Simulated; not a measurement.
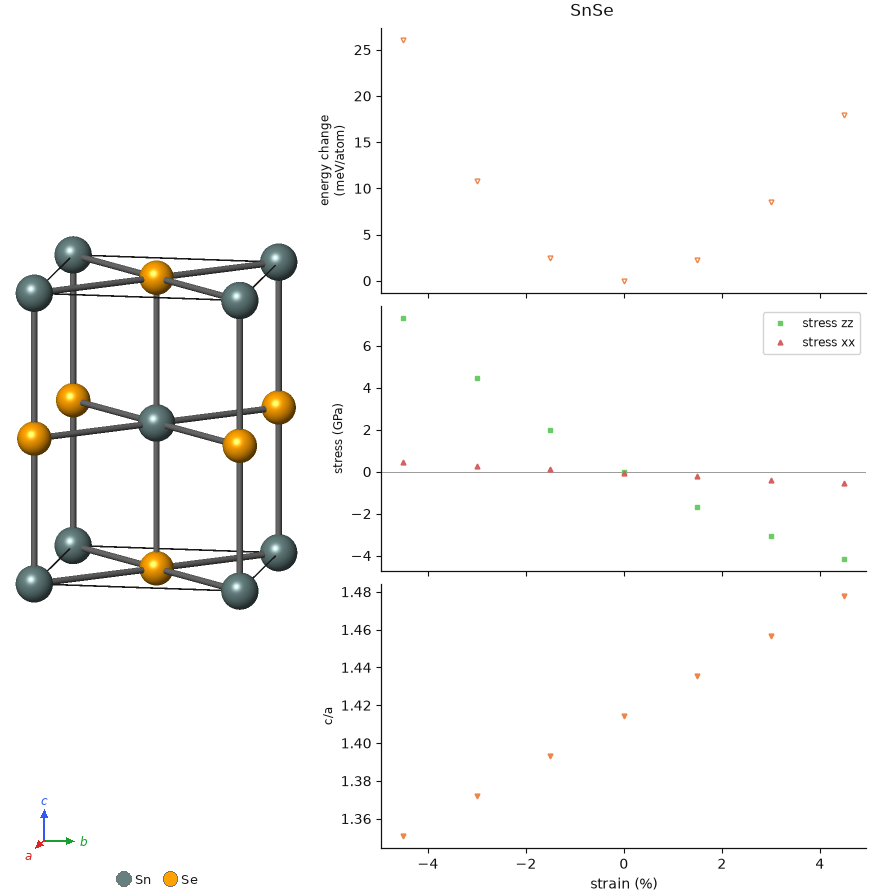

Method: energy, stress and cell of a relaxed crystal along a series of strains, atoms and what the cell freedom names relaxed within the symmetry; stress is positive in compression; plane waves with PAW datasets, Γ-centred k mesh; energies extrapolated to zero smearing. Level: PBE, no spin polarisation.

| setting | value |
| --- | --- |
| wave cutoff | 420 eV |
| k mesh | 8×8×6 |
| occupations | Gaussian |
| smearing width | 0.02 eV |
| strain kind | stretch along c with a and b held |
| cell freedom | cell held, only c stretched |

Cell as given: a = 4.286 Å, b = 4.286 Å, c = 6.062 Å, α = 90.00°, β = 90.00°, γ = 90.00°; 4 atoms.

Energy change, stress zz, c/a and stress xx against strain for SnSe, space group Fm-3m (No. 225). The cell is drawn beside the plot.

The stress yy equals the stress xx.

The energy rises on both sides of the starting structure, which is therefore the lowest of these points. The energy change is 26.04 meV/atom at strain −4.5 % and 17.97 meV/atom at 4.5 %; the lowest computed point is at strain 0.0 % (0.00 meV/atom), in a single well. The stress zz falls from 7.32 GPa at strain −4.5 % to −4.14 GPa at 4.5 %, and changes sign near 0.0 %. The c/a rises from 1.3506 at strain −4.5 % to 1.4779 at 4.5 %. The stress xx falls from 0.44 GPa at strain −4.5 % to −0.56 GPa at 4.5 %, and changes sign near −0.5 %.

Note: a crossing between the sampled k points may be missed.

Run times: 7 timed runs behind this (PBE single point; inputs of 4 atoms) needed 14 to 38 s of wall time each (median 30 s), on one thread of AMD EPYC (Zen 3) or Arm Neoverse V2. Launch command: `dft run input.yaml --threads 1 --pin off --max-ram 2560MiB --backend cpu --events-out ev --progress --plain --runs-dir out`. The hosts were shared, so the times are rough. The program was a development build.
